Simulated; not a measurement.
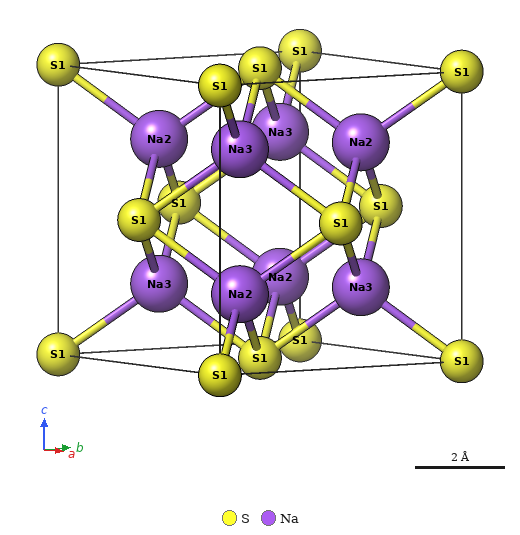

The structure of the first run (ball-and-stick view of the cell 4 times as large as that of the calculation, set on its symmetry axes, seen at an oblique angle; atoms are numbered from 1 in the order of the input). An atom can appear more than once, as a periodic image. Near neighbours in the periodic cell (some may lie outside the picture): S has 8 Na at 2.83 Å; Na has 4 S at 2.83 Å.

**What a change does: geometry relaxation on Na2S**

System: Na2S (Fm-3m, 3 atoms in the cell).
Method of the first run: Kohn-Sham DFT of a periodic cell, PBE, built-in PAW, no spin polarisation.

The structure derives from an entry of the Crystallography Open Database. Text and figures count atoms from 1; the logs count them from 0 in places.

Input, the first run:
```yaml
crystal:
  lattice:
    - [0.0, 3.2735, 3.2735]
    - [3.2735, 0.0, 3.2735]
    - [3.2735, 3.2735, 0.0]
  atoms:
    - { symbol: S, position: [0.0, 0.0, 0.0] }
    - { symbol: Na, position: [0.75, 0.75, 0.75] }
    - { symbol: Na, position: [0.25, 0.25, 0.25] }
hamiltonian:
  xc: pbe
  pseudopotentials: { kind: paw }
kpoints:
  mp_grid: { grid: [7, 7, 7] }
scf:
  occupations: { method: fermi_dirac, width: 0.05 }
output:
  forces: true
  stress: true
  eigenvalues: true
  write_density: true
  write_potential: true
  elf: true
  volumetric_format: npy
relax:
  f_tol: 0.01
  max_steps: 40
  cell: { stress_tol: 0.05 }
```

Command:
```bash
dft run input.yaml --threads 2 --pin off --max-ram 5632MiB --backend cpu --events-out ev --progress --plain --runs-dir out
```

Hardware: 2 threads of AMD EPYC (Zen 3), 16 GiB of memory available, shared host.

Output, shortened to warnings, some set-up lines, iterations and results (the first run):
```
Basis set: ecut = 420 eV, 1363 PW (Γ), exchange–correlation on 64×64×64 points (8 copies of the dense FFT grid, shifted against one another)
Symmetry: 48 space group operations
k-points: 20 of 343
Initial density: superposition of atomic densities (neutral atoms: chi_scale 0, normalization atom), corrected by the library's trained network
[...]
SCF iter   1: F=—  HF=-3878.143326 eV  |F-HF|=—  |Δ(HF+E_count)|=         —  Δρ=3.46e-4  dr2=1.25e-4  ethr=1.77e-3  ⟨swp⟩=5.2  Hψ=1527  notcnv=0
SCF iter   2: F=—  HF=-3878.142584 eV  |F-HF|=—  |Δ(HF+E_count)|=   7.42e-4  Δρ=5.79e-4  dr2=5.45e-4  ethr=5.20e-7  ⟨swp⟩=3.0  Hψ=769  notcnv=0
SCF iter   3: F=—  HF=-3878.142471 eV  |F-HF|=—  |Δ(HF+E_count)|=   1.13e-4  Δρ=2.91e-4  dr2=1.40e-4  ethr=5.20e-7  ⟨swp⟩=2.0  Hψ=400  notcnv=0
SCF iter   4: F=—  HF=-3878.142449 eV  |F-HF|=—  |Δ(HF+E_count)|=   2.24e-5  Δρ=4.05e-5  dr2=1.20e-6  ethr=5.20e-7  ⟨swp⟩=2.0  Hψ=400  notcnv=0
SCF iter   5: F=—  HF=-3878.142376 eV  |F-HF|=—  |Δ(HF+E_count)|=   7.29e-5  Δρ=8.29e-5  dr2=9.95e-6  ethr=4.99e-9  ⟨swp⟩=3.0  Hψ=613  notcnv=0
[... 22 lines ...]
SCF iter   5: F=—  HF=-3878.142956 eV  |F-HF|=—  |Δ(HF+E_count)|=   2.85e-6  Δρ=8.62e-7  dr2=3.09e-10  ethr=1.53e-11  ⟨swp⟩=2.0  Hψ=535  notcnv=0
SCF iter   6: F=—  HF=-3878.142956 eV  |F-HF|=—  |Δ(HF+E_count)|=   3.50e-9  Δρ=2.04e-7  dr2=7.54e-11  ethr=1.29e-12  ⟨swp⟩=2.0  Hψ=530  notcnv=0
SCF iter   7: F=-3878.142956 eV  HF=-3878.142956 eV  |F-HF|=9.09e-13  |Δ(HF+E_count)|=  1.13e-10  Δρ=4.59e-8  dr2=4.03e-12  ethr=1.00e-12  ⟨swp⟩=6.0  Hψ=1235  notcnv=0
SCF 4 converged in 7 iterations: F = -3878.142956 eV  dr2 = 4.03e-12
relax step   4: F+E_penalty+E_count = -3878.14295559 eV  Δ(F+E_penalty+E_count) = -1.200e-5 eV  max|allowed force component| = 4.780e-17 eV/Å  Δτ_max = 0.0000 Å  P = +0.001 …
basis re-selected at this cell: Δ(F+E_penalty+E_count) = -1.200e-5 eV, ΔP = -0.001 GPa vs the last step (what re-selecting the basis moved, of the pressure what is left beyond the Pulay correction that the steps carried, after the strain that the cell walked since its last selection, with what the …
SCF converged after 7 iterations
Free energy (F): -3878.142956 eV
Harris-Foulkes:  -3878.142956 eV  (|F-HF|=9.09e-13)
Internal energy: -3878.142956 eV  (E = F + TS)
E sigma→0 (E₀):  -3878.142956 eV
Fermi energy:    3.270611 eV
--- Per-component energies (eV) ---
  E_band       = -444.981565
  E_kinetic    = 349.372671
  E_local      = -2830.157047  (includes V_loc(G=0)·N_el)
  E_nonlocal   = 258.658758
  E_hartree    = 1025.405453
  E_xc         = -176.368386
  E_vxc        = -189.290868  (∫ρ·V_xc dr)
  E_paw        = -1126.526685  (= ΣΔE_a)
  E_vpaw       = -84.375970  (= ΣTr[D̂ρ^β])
  E_aug_tail   = -0.000048  (compensation charges beyond the density's cutoff)
  E_ewald      = -1378.527671
  E_smearing   = -0.000000  (= −TS)
  E_closure    = 0.000000  (closes the sum)
  Σ components = -3878.142956   (vs F -3878.142956, Δ=0.00e0)
--- Forces (eV/Å), atoms counted from 1 ---
  atom   1  S     -0.00000000     0.00000000    -0.00000000
  atom   2  Na    -0.00000000    -0.00000000    -0.00000000
  atom   3  Na     0.00000000     0.00000000     0.00000000
  max |Σ_I F_I| component: 1.16e-17 eV/Å
--- Stress (GPa, compression-positive) ---
        0.001051      -0.000000      -0.000000
       -0.000000       0.001051      -0.000000
       -0.000000       0.000000       0.001051
  P = ⅓ Tr σ = 0.0011 GPa (0.011 kbar)
--- Relaxed structure (3 steps of the walk, 3 accepted, 1 SCFs on fresh bases) ---
  F+E_penalty+E_count = -3878.14295559 eV   max|allowed force component| = 4.780e-17 eV/Å   (the final SCF, on the basis selected at the relaxed cell)
  cell:  # Å, volume = 70.8341 Å³
    - [-2.8661467685037696e-34, 3.2840079697108884, 3.2840079697108884]
    - [3.2840079697108884, 3.630452573438107e-34, 3.2840079697108884]
    - [3.2840079697108884, 3.2840079697108884, 1.0063359764968789e-33]
  atoms:
    - { symbol: S, position: [-1.1337795927894418e-35, 4.4636187571980706e-35, 3.258339550448934e-35] }
    - { symbol: Na, position: [0.7499999999999999, 0.7499999999999999, 0.7499999999999999] }
[...]
```

The input of the second run differs as follows (lines with − go, lines with + come):
```diff
-  pseudopotentials: { kind: paw }
+  pseudopotentials: { kind: nc, accuracy: stringent }
```

Predict how the results change.

The total energies belong to different models, so their difference says nothing on which is more stable or more accurate. The volume per atom goes from 23.61 to 23.64 Å³. The SCF takes 19 iterations over all geometry steps against 24. On the same kind of shared host the second run took about 3 times as long. The two runs start from different initial densities, which also moves the count.

Output, shortened to warnings, some set-up lines, iterations and results (the second run):
```
Warning: The stringent table, which hamiltonian.pseudopotentials names, holds the potential of the library's standard table for S, Na (one content_sha256, or a second file that the publisher made of the same generator input, which states another). The run takes no other species from the library, so that hamiltonian.pseudopotentials.accuracy: standard would change no potential of it. The deck …
Basis set: ecut = 1197.300995 eV, 6615 PW (Γ), exchange–correlation on 108×108×108 points (8 copies of the dense FFT grid, shifted against one another)
Symmetry: 48 space group operations
k-points: 20 of 343
Initial density: superposition of atomic densities (chi_scale 0.1, normalization cell, long waves kept (reshape's long-wave potential 0.00 eV rms))
[...]
SCF iter   1: F=—  HF=-2790.871519 eV  |F-HF|=—  |Δ(HF+E_count)|=         —  Δρ=4.60e-2  dr2=8.86e-1  ethr=3.10e-3  ⟨swp⟩=5.1  Hψ=1800  notcnv=0
SCF iter   2: F=—  HF=-2790.542360 eV  |F-HF|=—  |Δ(HF+E_count)|=   3.29e-1  Δρ=1.06e-2  dr2=8.24e-2  ethr=3.10e-3  ⟨swp⟩=2.1  Hψ=766  notcnv=0
SCF iter   3: F=—  HF=-2790.546525 eV  |F-HF|=—  |Δ(HF+E_count)|=   4.17e-3  Δρ=3.83e-3  dr2=6.50e-3  ethr=3.43e-4  ⟨swp⟩=3.0  Hψ=640  notcnv=0
SCF iter   4: F=—  HF=-2790.550586 eV  |F-HF|=—  |Δ(HF+E_count)|=   4.06e-3  Δρ=9.10e-4  dr2=1.42e-3  ethr=2.71e-5  ⟨swp⟩=2.0  Hψ=480  notcnv=0
SCF iter   5: F=—  HF=-2790.550292 eV  |F-HF|=—  |Δ(HF+E_count)|=   2.95e-4  Δρ=2.34e-4  dr2=1.48e-5  ethr=5.92e-6  ⟨swp⟩=2.0  Hψ=400  notcnv=0
[... 17 lines ...]
SCF iter   2: F=—  HF=-2790.551214 eV  |F-HF|=—  |Δ(HF+E_count)|=   1.73e-4  Δρ=2.83e-6  dr2=1.33e-9  ethr=5.08e-11  ⟨swp⟩=2.7  Hψ=575  notcnv=0
SCF iter   3: F=—  HF=-2790.551214 eV  |F-HF|=—  |Δ(HF+E_count)|=  6.48e-10  Δρ=1.75e-6  dr2=1.48e-10  ethr=5.53e-12  ⟨swp⟩=2.0  Hψ=400  notcnv=0
SCF iter   4: F=-2790.551214 eV  HF=-2790.551214 eV  |F-HF|=3.18e-12  |Δ(HF+E_count)|=  7.85e-10  Δρ=2.45e-7  dr2=1.31e-11  ethr=1.00e-12  ⟨swp⟩=7.5  Hψ=1556  notcnv=0
SCF 4 converged in 4 iterations: F = -2790.551214 eV  dr2 = 1.31e-11
relax step   4: F+E_penalty+E_count = -2790.55121427 eV  Δ(F+E_penalty+E_count) = -1.178e-5 eV  max|allowed force component| = 5.243e-17 eV/Å  Δτ_max = 0.0000 Å  P = +0.002 …
basis re-selected at this cell: Δ(F+E_penalty+E_count) = -1.178e-5 eV, ΔP = -0.000 GPa vs the last step (what re-selecting the basis moved, of the pressure what is left beyond the Pulay correction that the steps carried, after the strain that the cell walked since its last selection, with what the …
SCF converged after 4 iterations
Free energy (F): -2790.551214 eV
Harris-Foulkes:  -2790.551214 eV  (|F-HF|=3.18e-12)
Internal energy: -2790.551214 eV  (E = F + TS)
E sigma→0 (E₀):  -2790.551214 eV
Fermi energy:    3.205151 eV
--- Per-component energies (eV) ---
  E_band       = -446.912998
  E_kinetic    = 1621.978672
  E_local      = -2881.271492  (includes V_loc(G=0)·N_el)
  E_nonlocal   = -766.370375
  E_hartree    = 1074.702898
  E_xc         = -461.601323
  E_vxc        = -570.655778  (∫ρ·V_xc dr)
  E_ewald      = -1377.989593
  E_smearing   = -0.000000  (= −TS)
  E_closure    = 0.000000  (closes the sum)
  Σ components = -2790.551214   (vs F -2790.551214, Δ=0.00e0)
--- Forces (eV/Å), atoms counted from 1 ---
  atom   1  S     -0.00000000     0.00000000     0.00000000
  atom   2  Na     0.00000000    -0.00000000    -0.00000000
  atom   3  Na    -0.00000000     0.00000000     0.00000000
  max |Σ_I F_I| component: 9.25e-18 eV/Å
--- Stress (GPa, compression-positive) ---
        0.001683      -0.000000      -0.000000
       -0.000000       0.001683      -0.000000
       -0.000000       0.000000       0.001683
  P = ⅓ Tr σ = 0.0017 GPa (0.017 kbar)
--- Relaxed structure (3 steps of the walk, 3 accepted, 1 SCFs on fresh bases) ---
  F+E_penalty+E_count = -2790.55121427 eV   max|allowed force component| = 5.243e-17 eV/Å   (the final SCF, on the basis selected at the relaxed cell)
  cell:  # Å, volume = 70.9171 Å³
    - [5.97113910104952e-36, 3.285290309127311, 3.285290309127311]
    - [3.285290309127311, -7.32459729728741e-35, 3.285290309127311]
    - [3.285290309127311, 3.285290309127311, -8.638247899518302e-35]
  atoms:
    - { symbol: S, position: [-1.325807127424049e-34, 1.4933205087010477e-34, 6.312394489584456e-35] }
    - { symbol: Na, position: [0.7499999999999999, 0.7499999999999999, 0.7499999999999999] }
    - { symbol: Na, position: [0.25, 0.25, 0.25] }
```

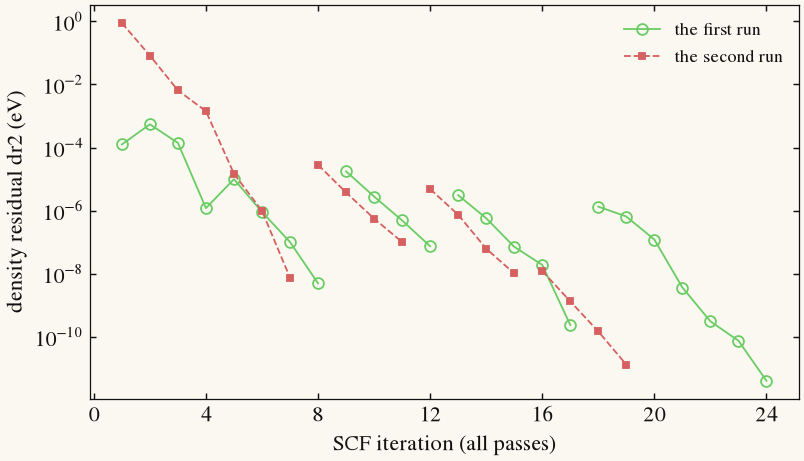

Convergence of the two runs: density residual dr2 against the SCF iteration. A break in a curve parts two SCF passes. The first run takes 24 iterations in all, and the second run takes 19.

The two runs side by side:

```tsv
quantity	the first run	the second run
outcome	converged	converged
free energy per atom (eV)	−1292.7143	−930.1837
gap on the mesh (eV)	2.45	2.44
pressure (GPa)	0.00	0.00
volume per atom (Å³)	23.61	23.64
largest force (eV/Å)	0.000	0.000
SCF iterations	24	19
irreducible k-points	20	20
wall time (shared host)	9 s	27 s
```
